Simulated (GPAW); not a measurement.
System: fluorite-type CdF2, space group Fm-3m (No. 225), 3 atoms in the primitive cell. Cell and atoms are relaxed at each pressure; at 0 GPa, cubic a = 5.353 Å. Level of theory: PBEsol, PAW data sets generated in the run's folder for this functional, no spin polarisation, no spin-orbit coupling, 9×9×9 k mesh, 800 eV cutoff, Fermi-Dirac smearing of 0.05 eV; code GPAW.

At 0 GPa the direct gap is 3.40 eV (Γ).

**How does this gap move from 0 GPa to 10 GPa?**

Γ rises by 0.13 eV. A straight line through the points has a slope of +13 at Γ (meV per GPa).

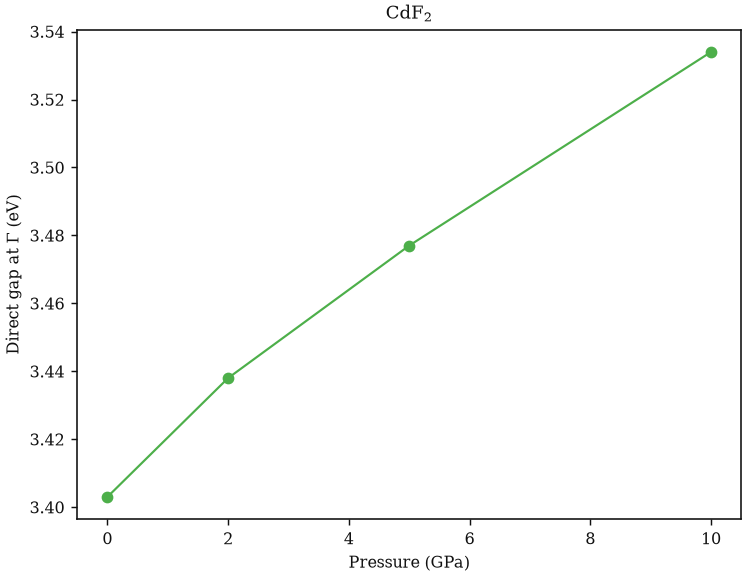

Direct gap at Γ.

```csv
pressure,Γ (eV),volume (Å³/atom)
0 GPa,3.40,12.78
2 GPa,3.44,12.56
5 GPa,3.48,12.30
10 GPa,3.53,11.90
```

The smallest gap over all k points computed is 3.00, 3.06, 3.13 and 3.24 eV in turn; it lies up to 0.41 eV under the lowest value plotted. Later steps reuse the first step's grids. LDA, GGA and most meta-GGA functionals understate gaps. A mesh with an odd division misses points of the zone boundary, where a smaller gap can lie.

Cost: 4 timed runs behind this (PBEsol cell relaxation; inputs of 3 atoms) took 72 to 97 s of wall time each, on one thread of Arm Neoverse V2. The hosts were shared, so the times are rough.
